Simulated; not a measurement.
Cell and atoms:

```cif
data_structure
_symmetry_space_group_name_H-M 'P 2'
_symmetry_Int_Tables_number 3
_cell_length_a 3.6495
_cell_length_b 8.2814
_cell_length_c 3.7842
_cell_angle_alpha 90.000
_cell_angle_beta 92.276
_cell_angle_gamma 90.000
_cell_volume 114.28
loop_
_atom_site_label
_atom_site_type_symbol
_atom_site_symmetry_multiplicity
_atom_site_Wyckoff_symbol
_atom_site_fract_x
_atom_site_fract_y
_atom_site_fract_z
_atom_site_occupancy
Zr1 Zr 1 b 0.00000 0.77520 0.50000 1
Zr2 Zr 1 c 0.50000 0.28875 0.00000 1
Ge1 Ge 1 a 0.00000 0.96831 0.00000 1
Ge2 Ge 1 d 0.50000 0.99439 0.50000 1
Se1 Se 1 b 0.00000 0.33838 0.50000 1
Se2 Se 1 c 0.50000 0.63497 0.00000 1
```

### Interpret the file: composition, symmetry and coordination.

Chemical formula ZrGeSe. It is primitive monoclinic, space group P2 (No. 3). There are 6 atoms in the cell: 2 Zr, 2 Ge, 2 Se. The neighbours of Ge are four Zr and four Ge (2.48 to 3.22 Å to Zr, 2.58 to 2.69 Å to Ge). Zr takes two kinds of site: 1b with four Ge and four Se (2.48 to 2.57 Å to Ge, 2.83 to 2.92 Å to Se); 1c with five Se and four Ge (2.61 to 2.87 Å to Se, 3.09 to 3.22 Å to Ge). Se takes two kinds of site: 1b with four Zr in a distorted square planar arrangement at 2.61 to 2.71 Å; 1c with five Zr at 2.83 to 2.92 Å. Some metal-metal contacts may not be counted. The bonds build a three-dimensional framework.

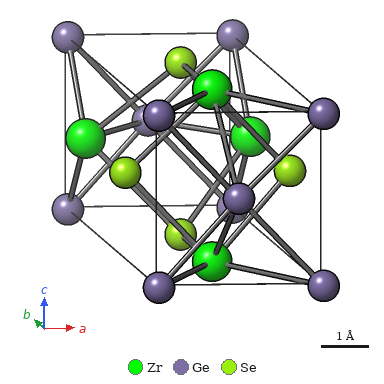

Drawn in the ball-and-stick manner and seen slightly off an axis. The parallelepiped is the conventional unit cell.

Starting structure: a structure as deposited in the Crystallography Open Database. The cell was then strained or its atoms displaced on purpose. The program was used for an electronic-structure calculation on it.

At this level of theory the cell isn't at rest (compressed, at 11 GPa and forces up to 6.0 eV/Å), so its distances can differ from those at equilibrium, the more so the softer the solid.

Timing: the PBE single point behind this (6 atoms in its input) took 88 s of wall time on one thread of AMD EPYC 7R43 (Zen 3), with a peak memory of 0.71 GiB. Launch command: `dft run input.yaml --threads 1 --pin off --max-ram 2560MiB --backend cpu --events-out ev --progress --plain --runs-dir out`. The host was shared, and the program was a development build.
